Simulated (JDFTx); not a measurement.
# A series of single points on AgBr

System: AgBr (2 atoms in the cell).
Method: Kohn-Sham DFT of a periodic cell, PBEsol, PseudoDojo-SR-PBEsol-0.4.1-standard, no spin polarisation (JDFTx 1.7.0 (patched build)).

The 7 runs differ only in the geometry, by an even scaling of the cell at fixed fractional positions. The structure derives from an entry of the Crystallography Open Database.

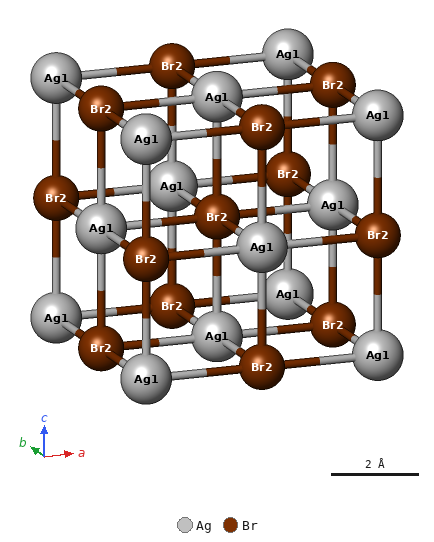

Figure 1. The structure of run 4 (ball-and-stick view of the cell 4 times as large as that of the calculation, set on its symmetry axes, seen slightly off an axis; atoms are numbered from 1 in the order of the input). An atom can appear more than once, as a periodic image.

### Input of run 4
```
lattice \
    0.0000000000     5.4237974366     5.4237974366 \
    5.4237974366     0.0000000000     5.4237974366 \
    5.4237974366     5.4237974366     0.0000000000
coords-type Lattice
ion Ag     0.0000000000     0.0000000000     0.0000000000 1
ion Br     0.5000000000     0.5000000000     0.5000000000 1

ion-species pseudo/Ag.upf
ion-species pseudo/Br.upf
elec-cutoff 41 328
elec-ex-corr gga-PBEsol
kpoint-folding 8 8 8
elec-smearing Fermi 0.0018374661
elec-n-bands 19
electronic-SCF nIterations 100 energyDiffThreshold 1e-09
electronic-minimize nIterations 30 energyDiffThreshold 1e-7
forces-output-coords Cartesian

dump-name run.$VAR
dump End Ecomponents EigStats BandEigs Kpoints Forces Stress ElecDensity Dtot KEdensity
```

Command:
```bash
jdftx -c 1 -i AgBr.in -o AgBr.out
```

Lattice vectors (Å) and fractional positions of run 4:
```
   0.000000    2.870150    2.870150
   2.870150    0.000000    2.870150
   2.870150    2.870150    0.000000
Ag  0.000000  0.000000  0.000000
Br  0.500000  0.500000  0.500000
```

Run 6 differs from it as follows:
```diff
-    0.0000000000     5.4237974366     5.4237974366 \
-    5.4237974366     0.0000000000     5.4237974366 \
-    5.4237974366     5.4237974366     0.0000000000
+    0.0000000000     5.4951713773     5.4951713773 \
+    5.4951713773     0.0000000000     5.4951713773 \
+    5.4951713773     5.4951713773     0.0000000000
```

### Results, with one run withheld

| run | volume per atom (Å³) | free energy per atom, from the lowest run given (meV) | pressure (GPa) | gap on the mesh (eV) |
| --- | --- | --- | --- | --- |
| 1 | 22.225 | 2.72 | 1.46 | 0.50 |
| 2 | 22.698 | 0.00 | 0.26 | 0.50 |
| 3 | 23.171 | 0.62 | −0.79 | 0.50 |
| 4 | 23.644 | 4.17 | −1.72 | 0.50 |
| 5 | 24.116 | 10.28 | −2.53 | 0.51 |
| 6 | 24.589 | ? | ? | ? |
| 7 | 25.062 | 28.91 | −3.86 | 0.52 |

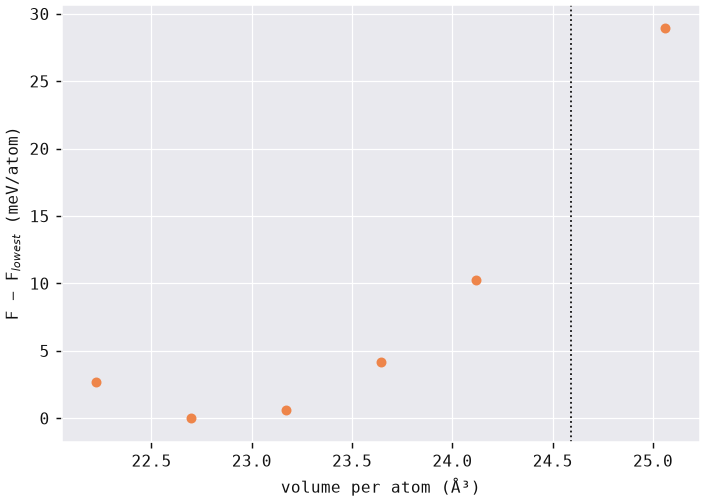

Figure 2. Free energy per atom of the runs given; the dotted line marks run 6.

What should run 6 give?

A cubic polynomial in V^(−2/3) (the Birch–Murnaghan form), fitted to the 6 runs given, misses them by at most 0.01 meV per atom. With x = V^(−2/3) − 0.12204 Å⁻², it reads F = 2.4337 − 2344.5 x + 5.2504e+05 x² + 3.2609e+06 x³ (meV per atom). At run 6 it gives 18.62 meV per atom, and the run itself gives 18.61. The slope of the fit gives a pressure −dF/dV of −3.17 GPa there, and the run prints −3.24 GPa. The two needn't agree exactly: the fit is approximate, and the printed stress carries an error of its own. The fit has its minimum at 22.839 Å³ per atom, where V d²F/dV² gives 52.6 GPa: the bulk modulus at this level, since symmetry fixes the shape and the positions.

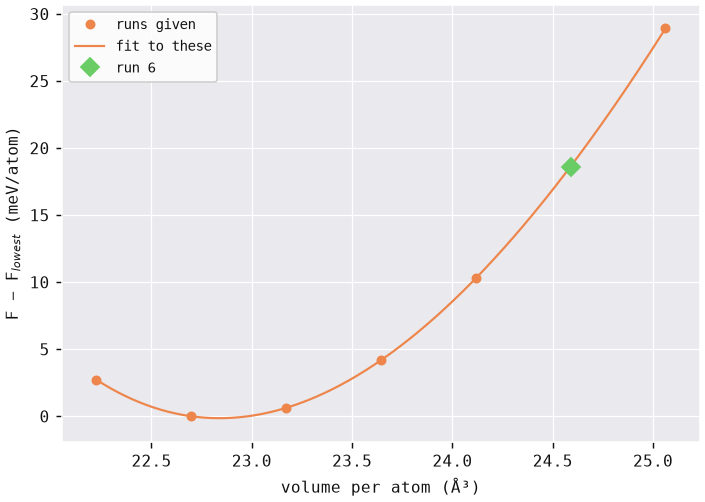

Figure 3. The fit and the withheld run.

### Some lines of the output (run 6)
```
[...]
unit cell volume = 331.874
     Etot =     -160.9638609598425205
        F =     -160.9638633460699282
	HOMO-LUMO gap: +0.018968
	Optical gap  : +0.085389 at state 0 ( [ +0.000000 +0.000000 +0.000000 ] spin 0 )
```

Timing: 7 timed runs behind this (PBEsol equation of state; inputs of 2 atoms) needed 72 to 78 s of wall time each (median 75 s), on one thread of AMD EPYC 7R43 (Zen 3). The hosts were shared with other jobs.
